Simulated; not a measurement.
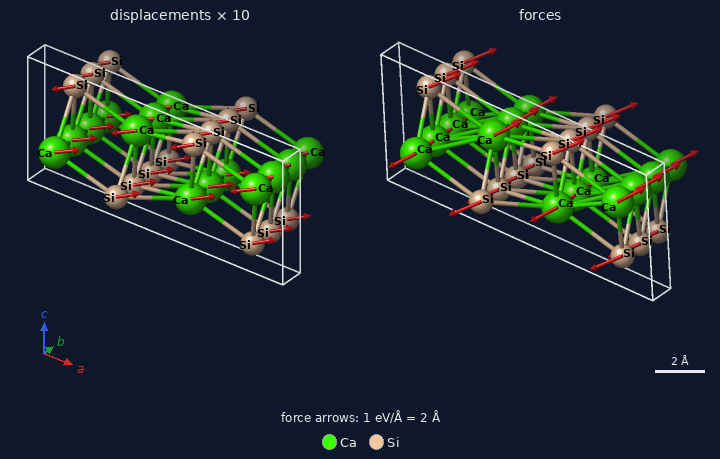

Left: a symmetric starting cell of CaSi (made from another compound by putting Ca in place of Mg), with red arrows for the displacements applied to it (without the part that the change of the cell carries along). Right: the displaced structure with the computed forces. Besides, the cell is strained by +7.1 % along [1 0 −1], +2.3 % along b, −3.7 % along [1 0 3] (volume +5.5 %). Style: ball-and-stick. Shown: the conventional cell (2 times the calculation's cell), repeated 1 × 3 × 1 with one cell outlined, slightly off an axis. Lengths and directions refer to the drawn axes.

Level of theory: DFT PBE, scalar-relativistic, plane waves, PAW. Set-up: plane-wave cutoff 420 eV; k-point mesh 14 × 14 × 10; occupations gaussian; smearing width 0.1 eV; no spin polarisation.

Describe the distortion and the response.

Answer. Atoms are displaced by 0.11 Å relative to the cell. No relaxation follows. The starting cell wasn't computed here and needn't be at equilibrium, so the pressure needn't be due to the change alone. Near-neighbour distances before and after: Ca–Si 3.162 → 3.369 Å, Ca–Ca 3.597 → 3.402 Å, Ca–Si 3.235 → 3.331 Å, Ca–Si 3.124 → 3.219 Å. The space group stays C2/m (No. 12). The pressure is −1.9 GPa (not all of it need come from the change, since the unchanged cell can be under pressure at this level too). The principal stresses (compression positive) are 1.7 GPa along b, −0.4 GPa roughly along [1 0 2], −7.1 GPa along [1 0 −2]. The largest forces, 0.77 eV/Å, act on 2 Si atoms of the calculation's cell. The forces mostly point back along the displacements (cosine −0.95).

Run time: the PBE single point behind this (4 atoms in its input) took 90 s of wall time on one thread (processor not recorded). The command was `dft run input.yaml --threads 1 --pin off --max-ram 1331MiB --backend cpu --events-out ev --progress --plain --runs-dir out`. The program was a development build.
